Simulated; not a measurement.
Consider Zr$_{2}$Au.

The calculation's input:

```
crystal:
  lattice:
    - [3.2968224469, 0.0, 0.0]
    - [0.0, 3.2968224469, 0.0]
    - [0.0, 0.0, 11.1413782404]
  atoms:
    - { symbol: Zr, position: [0.0, 0.0, 0.3401838181] }
    - { symbol: Zr, position: [0.5, 0.5, 0.1598161819] }
    - { symbol: Zr, position: [0.5, 0.5, 0.8401838181] }
    - { symbol: Zr, position: [0.0, 0.0, 0.6598161819] }
    - { symbol: Au, position: [0.0, 0.0, 0.0] }
    - { symbol: Au, position: [0.5, 0.5, 0.5] }
basis:
  ecutwfc: 500
kpoints:
  mp_grid: { grid: [12, 12, 4] }
hamiltonian:
  xc: r2scan
scf:
  occupations: { method: gaussian, width: 0.1 }
output:
  forces: true
  stress: true
  eigenvalues: true
  write_density: true
  write_potential: true
  elf: true
  volumetric_format: npy
relax:
  adjacent_minimum: "off"
  f_tol: 0.008
  max_steps: 40
```

Run with:

```sh
dft run input.yaml --threads 1 --pin off --max-ram 2560MiB --backend cpu --events-out ev --progress --plain --runs-dir out
```

Below, planes, directions and counts refer to the conventional cell (a = 3.30 Å, b = 3.30 Å, c = 11.14 Å, α = 90.00°, β = 90.00°, γ = 90.00°).

Space group I4/mmm; changed on purpose from its base cell (strain along c alone, the other axes held, atoms relaxed: -4.5 %); computed pressure about 6 GPa in this cell.

All numbers below come from DFT r2SCAN, scalar-relativistic, plane waves, PAW.

> What will maps of the valence pseudo-density and electron localisation function show?

Au–Au (3.30 Å): ρ is about 0.2 e/Å³ halfway; the ELF is about 0.25 at the midpoint: no localised pair shows between them.
Zr–Zr (3.30 Å): the density is about 0.16 e/Å³ at the midpoint; the ELF is about 0.25 at the midpoint; no localised pair shows between them.
The ELF has a maximum of about 0.85 in the space between the atoms, 1.9 Å from four Zr atoms, on no atom or two-centre bond.

> Does the calculation make it a metal, or give it a gap?

It has no gap at the Fermi level at this level of theory.

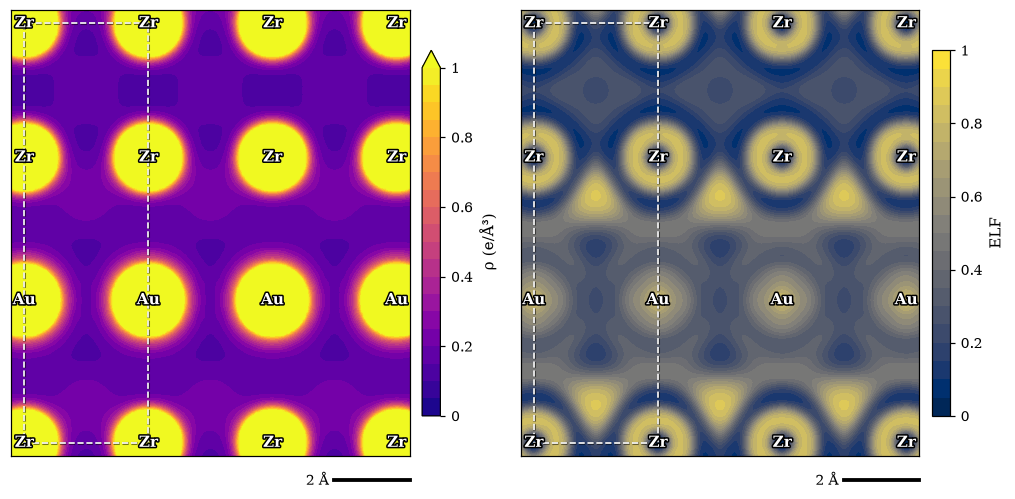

Computed valence pseudo-density and electron localisation function on the (010) plane of the conventional cell, in this order. 

The density is the valence pseudo-density of a PAW calculation; it isn't the true density close to the nuclei.

Time and hardware: the r2SCAN relaxation behind this (6 atoms in its input) needed 1.7 min of wall time on one thread of Intel Xeon 6975P-C (Granite Rapids), with a peak memory of 1.2 GiB. The host was shared, and the program was a development build.
